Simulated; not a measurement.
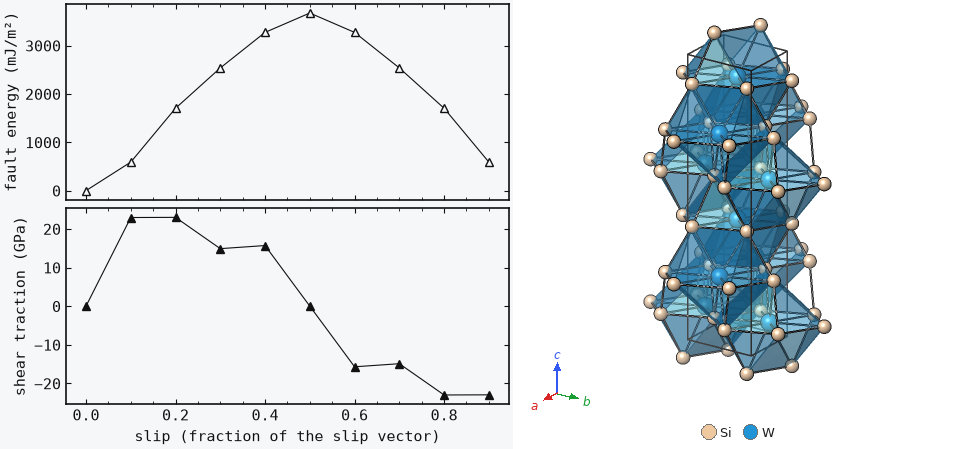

Plotted: fault energy and shear traction against slip for Si₂W, space group P6_222 (No. 180). The cell is drawn beside the plot.

Starting cell:
```yaml
crystal:
  lattice:
    - [-4.57609, 0.00000, 0.00000]
    - [-2.28804, -3.96301, 0.00000]
    - [0.00000, 0.00000, 13.20661]
  atoms:
    - { symbol: Si, position: [0.83618, 0.32764, 0.08335] }
    - { symbol: Si, position: [0.83618, 0.32764, 0.58335] }
    - { symbol: Si, position: [0.67236, 0.16382, 0.25002] }
    - { symbol: Si, position: [0.67236, 0.16382, 0.75002] }
    - { symbol: Si, position: [0.16382, 0.16382, 0.91668] }
    - { symbol: Si, position: [0.16382, 0.16382, 0.41668] }
    - { symbol: Si, position: [0.16382, 0.67236, 0.08335] }
    - { symbol: Si, position: [0.16382, 0.67236, 0.58335] }
    - { symbol: Si, position: [0.32764, 0.83618, 0.25002] }
    - { symbol: Si, position: [0.32764, 0.83618, 0.75002] }
    - { symbol: Si, position: [0.83618, 0.83618, 0.91668] }
    - { symbol: Si, position: [0.83618, 0.83618, 0.41668] }
    - { symbol: W, position: [0.50000, 0.50000, 0.91668] }
    - { symbol: W, position: [0.50000, 0.50000, 0.41668] }
    - { symbol: W, position: [0.00000, 0.50000, 0.25002] }
    - { symbol: W, position: [0.00000, 0.50000, 0.75002] }
    - { symbol: W, position: [0.50000, 0.00000, 0.08335] }
    - { symbol: W, position: [0.50000, 0.00000, 0.58335] }
```

Calculation: rigid slide of a crystal across a plane by tilting cell vector c, one fault a cell, unrelaxed, by plane-wave density functional theory with PAW datasets, free energies less that of the undisturbed cell; scalar-relativistic. Level: PBEsol, no spin polarisation.

- wave cutoff: 420 eV
- k mesh: 10×10×3
- occupations: Gaussian
- smearing width: 0.15 eV
- k shift: (0, 0, 0) (mesh steps)
- start: relaxed
- height of the cut: 0 (fraction of cell vector c)
- slip vector: (0, 1) (multiples of cell vectors a and b)

The points at slip 0.6, 0.7, 0.8 and 0.9 follow from computed ones by symmetry.

Q: How high is the barrier to slip, and is there a metastable fault?

A: The highest fault energy among the points, a lower bound to the barrier to rigid slip along this vector, is 3670 mJ/m² at slip 0.5; no local minimum, hence no metastable fault, shows among the points.

Q: Read off the course of the shear traction.

A: It goes from 0.00 GPa at slip 0.0 to −22.96 GPa at 0.9, not monotonically, with a high of 23.00 GPa at 0.2 and a low of −23.00 GPa at 0.8.

Note: atoms far too close at some points of the scan.

Timing: 6 of the runs behind this (PBEsol single point; inputs of 18 atoms) needed 7.6 to 24 s of wall time each (median 23 s), on 2 threads of AMD EPYC 9R45 (Zen 5). Launch command: `dft run input.yaml --threads 2 --pin off --max-ram 5120MiB --backend cpu --events-out ev --progress --plain --runs-dir out`. The hosts were shared, and the program was a development build.
